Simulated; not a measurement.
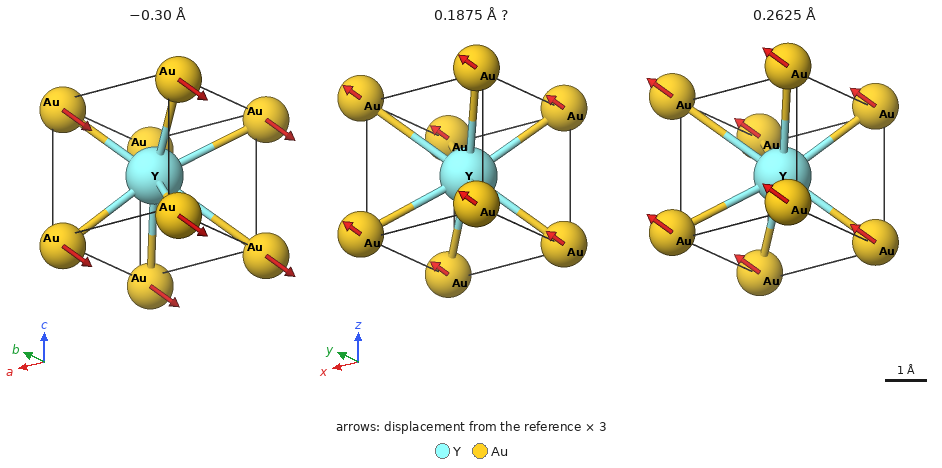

Energy scan for solid YAu (Pm-3m), in which the whole Au sublattice is shifted rigidly, along Cartesian [1 1 1], all else fixed. A ball-and-stick model of the cell of the calculation, seen from a free direction. Red arrows: displacements from the reference.

Method: DFT PBEsol, scalar-relativistic, plane waves, PAW. (plane-wave cutoff 420 eV; k-point mesh 14 × 14 × 14; occupations gaussian; smearing width 0.15 eV; no spin polarisation). Energies (free energies at the smearing named) are counted from the cell as listed in its source, which wasn't relaxed.

```
displacement (Å)  ΔE (meV/cell)
         −0.3000          117.2
         −0.1500           26.5
          0.0000            0.0
          0.0375            1.6
          0.0750            6.5
          0.1125           14.7
          0.1875              ?
          0.2250           62.2
          0.2625           87.0
```

**Fill in the missing row.**

A straight line between the two neighbours gives 46.4 meV/cell. A cubic through the four nearest rows (0.0750, 0.1125, 0.2250, 0.2625) gives, with Lagrange weights, (−0.2000)(6.5) + (0.5000)(14.7) + (1.0000)(62.2) + (−0.3000)(87.0) = 42.2 meV/cell. The calculation gives 42.2 meV/cell, so the cubic is right to the digits shown and the straight line 4.2 meV/cell too high, as the curve bends upwards here.

The whole profile:

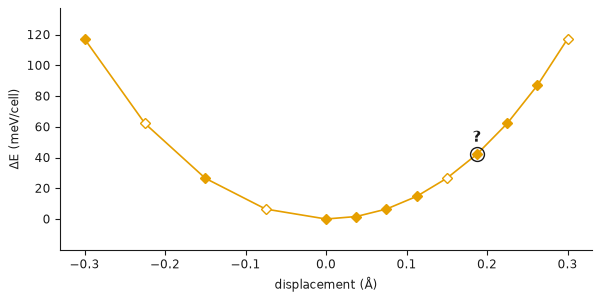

Run times: 9 of the runs behind this (PBEsol single point; inputs of 2 atoms) took 6.7 to 29 s of wall time each (median 19 s), on one thread of Arm Neoverse V1. Launch command: `dft run input.yaml --threads 1 --pin off --max-ram 2560MiB --backend cpu --events-out ev --progress --plain --runs-dir out`. The hosts were shared, and the program was a development build.
